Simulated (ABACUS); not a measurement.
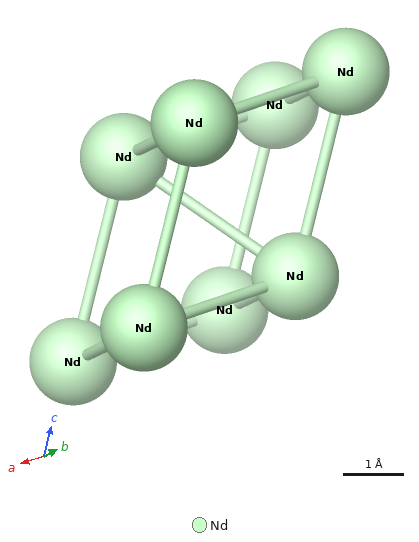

*The structure (ball-and-stick view of the cell of the calculation, seen at an oblique angle).*

Near neighbours in the crystal (not all of them lie inside the picture): Nd has 8 Nd at 3.59 Å.

Relaxation of cell and atoms, with input and output: Nd

The run: relaxation of cell and atoms of Nd (Im-3m, 1 atom in the cell). Method and program: Kohn-Sham DFT of a periodic cell, BP86, SSSP 1.3 efficiency PBE (ABACUS 3.10.1).

The structure derives from a Materials Project entry.

**Input file**
```
INPUT_PARAMETERS
suffix              Nd
calculation         cell-relax
basis_type          pw
pseudo_dir          ./
latname             bcc
symmetry            1
dft_functional      GGA_X_B88+GGA_C_P86
ecutwfc             55
pseudo_rcut         10
nspin               1
nbands              11
ks_solver           dav
smearing_method     fd
smearing_sigma      0.00367493
scf_thr             1e-08
scf_nmax            100
mixing_type         broyden
mixing_beta         0.7
cal_force           1
cal_stress          1
ecutrho             440
relax_nmax          60
force_thr_ev        0.005
relax_method        cg
out_stru            1
stress_thr          1
kpar                4
```

**File STRU**
```
ATOMIC_SPECIES
Nd 144.2420 Nd.paw.z_14.atompaw.wentzcovitch.v1.2.upf

LATTICE_CONSTANT
7.8441398682

ATOMIC_POSITIONS
Direct

Nd
0.0
1
0.0000000000 0.0000000000 0.0000000000 1 1 1
```

**File KPT**
```
K_POINTS
0
Gamma
7 7 7 0 0 0
```

Command:
```bash
OMP_NUM_THREADS=1 mpirun -np 4 abacus > log
```

**Output**
```
ABACUS v3.10.1

               Atomic-orbital Based Ab-initio Computation at UStc

 ------------------------------------------------------------------------------------

 READING GENERAL INFORMATION
                           global_out_dir = OUT.Nd/
                           global_in_card = INPUT
                               pseudo_dir = ./
                              orbital_dir =
                                    DSIZE = 4
                                    GSIZE = 1

 READING UNITCELL INFORMATION
                                    ntype = 1
                  lattice constant (Bohr) = 7.84414
              lattice constant (Angstrom) = 4.15094

 READING ATOM TYPE 1
                               atom label = Nd
                      L=0, number of zeta = 1
                      L=1, number of zeta = 1
                      L=2, number of zeta = 1
             number of atom for this type = 1

                        TOTAL ATOM NUMBER = 1
DIRECT COORDINATES
    atom                   x                   y                   z     mag                  vx                  vy                  vz
taud_Nd1            0.0000000000        0.0000000000        0.0000000000  0.0000        0.0000000000        0.0000000000        0.0000000000

                          Volume (Bohr^3) = 241.327
                             Volume (A^3) = 35.7609

 Lattice vectors: (Cartesian coordinate: in unit of a_0)
                 +0.5                +0.5                +0.5
                 -0.5                +0.5                +0.5
                 -0.5                -0.5                +0.5
 Reciprocal vectors: (Cartesian coordinate: in unit of 2 pi/a_0)
                   +1                  -0                  +1
                   -1                  +1                  -0
                   +0                  -1                  +1
 The esolver type has been set to : ksdft_pw

 !!!!!!!!!!!!!!!!!!!!!!!!!!!!!!!!!!!!!!!!!!!!!!!!!!!!!!!!!
                         NOTICE
 !!!!!!!!!!!!!!!!!!!!!!!!!!!!!!!!!!!!!!!!!!!!!!!!!!!!!!!!!

 PAW POTENTIAL IS NOT SUPPORTED
 CHECK IN FILE : OUT.Nd/warning.log

 !!!!!!!!!!!!!!!!!!!!!!!!!!!!!!!!!!!!!!!!!!!!!!!!!!!!!!!!!
                         NOTICE
 !!!!!!!!!!!!!!!!!!!!!!!!!!!!!!!!!!!!!!!!!!!!!!!!!!!!!!!!!
 Check in file : OUT.Nd/warning.log
```

**Standard output**
```
ABACUS v3.10.1

               Atomic-orbital Based Ab-initio Computation at UStc

 !!!!!!!!!!!!!!!!!!!!!!!!!!!!!!!!!!!!!!!!!!!!!!!!!!!!!!!!!
                         NOTICE
 !!!!!!!!!!!!!!!!!!!!!!!!!!!!!!!!!!!!!!!!!!!!!!!!!!!!!!!!!

 PAW POTENTIAL IS NOT SUPPORTED
 CHECK IN FILE : OUT.Nd/warning.log

 !!!!!!!!!!!!!!!!!!!!!!!!!!!!!!!!!!!!!!!!!!!!!!!!!!!!!!!!!
                         NOTICE
 !!!!!!!!!!!!!!!!!!!!!!!!!!!!!!!!!!!!!!!!!!!!!!!!!!!!!!!!!
```

**What the run reported**

| quantity | value |
| --- | --- |
| outcome | refused by the program |
| space group (tolerance 0.01 Å) | Im-3m (229) |
| electrons treated | 14 |
| hardware | 4 threads of Intel Xeon (Granite Rapids), 16 GiB of memory available, shared host |

**What went wrong**

The program refused the input: “PAW POTENTIAL IS NOT SUPPORTED”

The BP86 cell relaxation behind this lasted 0.27 s of wall time on 4 MPI ranks of Intel Xeon 6975P-C (Granite Rapids). The machine was shared with other jobs.
